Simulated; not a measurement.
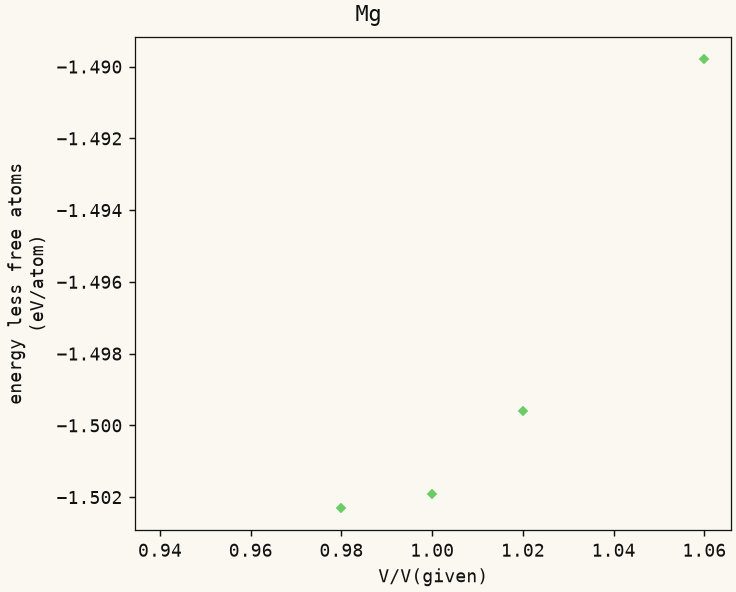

The picture above shows the energy less free atoms against V/V(given) for Mg, space group P6_3/mmc (No. 194).

Cell as given: a = 3.209 Å, b = 3.209 Å, c = 5.210 Å, α = 90.00°, β = 90.00°, γ = 120.00°; 2 atoms.

Computed with an electronic-structure code: periodic Kohn-Sham DFT of a crystal at fixed atoms, scaled to the stated factor times the given cell, energy less spherical unpolarised free atoms. Level: PBE.

method all-electron LAPW; relativity scalar; k mesh 12×12×7; occupations Fermi–Dirac; smearing width 0.08 eV; basis error target 0.5 (meV/atom); nucleus Gaussian.

V(given) is 23.24 Å³/atom.

The point at V/V(given) 0.941 is left out of the plot. What does the calculation give there?

```
V/V(given)  energy less free atoms (eV/atom)
     0.941                           -1.4963
```

Note: the atomic fractions, and in a volume scan the shape, are frozen while scaling, which makes layered, chain and framework solids too stiff.

Timing: 5 timed runs behind this (inputs of 2 atoms) took 2.5 to 5.6 s of wall time each (median 2.6 s), on one thread of Intel Xeon 6975P-C (Granite Rapids), where recorded. Some hosts were shared, and the program was a development build.
